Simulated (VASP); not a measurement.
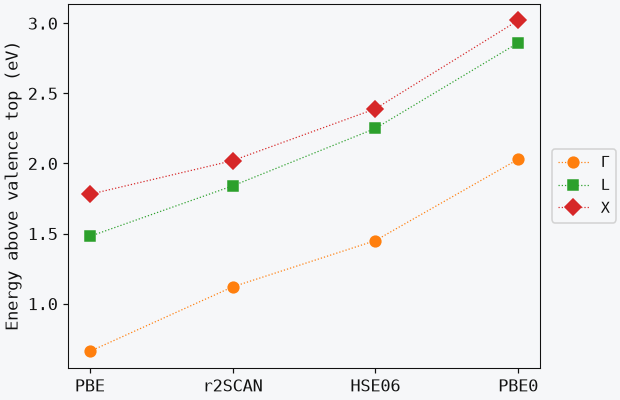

Lowest conduction level at each named k point, counted from the valence-band top at Γ, by several methods on one cell of zincblende InP, space group F-43m (No. 216), 2 atoms in the primitive cell; cubic a = 5.878 Å. All runs are without spin-orbit coupling and carry no moments.

```
method  program  Γ (eV)  L (eV)  X (eV)
   PBE     VASP    0.66    1.48    1.78
r2SCAN     VASP    1.12    1.84    2.02
 HSE06     VASP    1.45    2.25    2.39
  PBE0     VASP    2.03    2.86    3.02
```

Estimate the G0W0@PBE values. It was run as: PBE, VASP PAW PBE potentials, release 64 (In_d_GW, P_GW), 4×4×4 k mesh, 500 eV cutoff, Gaussian smearing of 0.01 eV (VASP 6.6.1), G0W0 with GW iterations 1, cutoff of the response function 150 eV, frequency points 48 and empty bands 188.

It starts from PBE, whose row gives 0.66 eV at Γ. G0W0@PBE gives 1.17 eV at Γ, 1.97 eV at L and 2.08 eV at X, which is +0.51 eV from PBE at Γ.

Does G0W0@PBE shift these levels rigidly from PBE?

The shifts are +0.51 eV at Γ, +0.49 eV at L and +0.30 eV at X, and at points that aren't plotted +0.41 eV (W): over the named points that both runs hold, a spread of 0.20 eV on a mean of 0.43 eV, so one shift doesn't describe them.

How do the methods rank at Γ?

From low to high: PBE 0.66, r2SCAN 1.12, G0W0@PBE 1.17, HSE06 1.45, PBE0 2.03 eV. Too close to rank are r2SCAN against G0W0@PBE (different potentials, meshes and cutoffs).

Settings. PBE: VASP PAW PBE potentials, release 64 (In_d, P), 8×8×8 k mesh, 600 eV cutoff, Gaussian smearing of 0.03 eV (VASP). r2SCAN: VASP PAW PBE potentials, release 64 (In_d, P), 8×8×8 k mesh, 520 eV cutoff, Gaussian smearing of 0.03 eV (VASP 6.6.1). HSE06: VASP PAW PBE potentials, release 64 (In_d, P), 8×8×8 k mesh, 520 eV cutoff, Gaussian smearing of 0.03 eV (VASP). PBE0: VASP PAW PBE potentials, release 64 (In_d, P), 8×8×8 k mesh, 520 eV cutoff, Gaussian smearing of 0.03 eV (VASP 6.6.1).

These are five of the 8 methods that were run on this cell. Spin-orbit coupling is left out, which matters for In. The cell was derived from a database entry in an earlier step, so it needn't be the measured one. r2SCAN, HSE06 and PBE0: the PAW data sets were made with another functional. LDA, GGA and most meta-GGA functionals understate gaps. G0W0@PBE: the k mesh is coarse, so the values aren't converged. G0W0@PBE: bands, screening cutoff and mesh are small and nothing is extrapolated, so the quasiparticle values aren't converged. The GW values are at finite bands, cutoffs and mesh, short of the basis limit.

Run times: 5 timed runs behind this (inputs of 2 atoms) took 54 s to 15 min of wall time each (median 2.8 min), on 1 to 8 MPI ranks of Intel Xeon Platinum 8375C (Ice Lake) or Intel Xeon Platinum 8488C (Sapphire Rapids). Of these: PBE relaxation, 54 s on one MPI rank; r2SCAN band structure, 2.8 min on one MPI rank; HSE06 band structure, 14 min on 8 MPI ranks; PBE0 band structure, 15 min on 8 MPI ranks. Launch command of the longest: `mpirun -np 8 vasp_std > vasp.out`. The times give a sense of scale, and aren't a controlled comparison. The hosts were shared, so the times are rough.
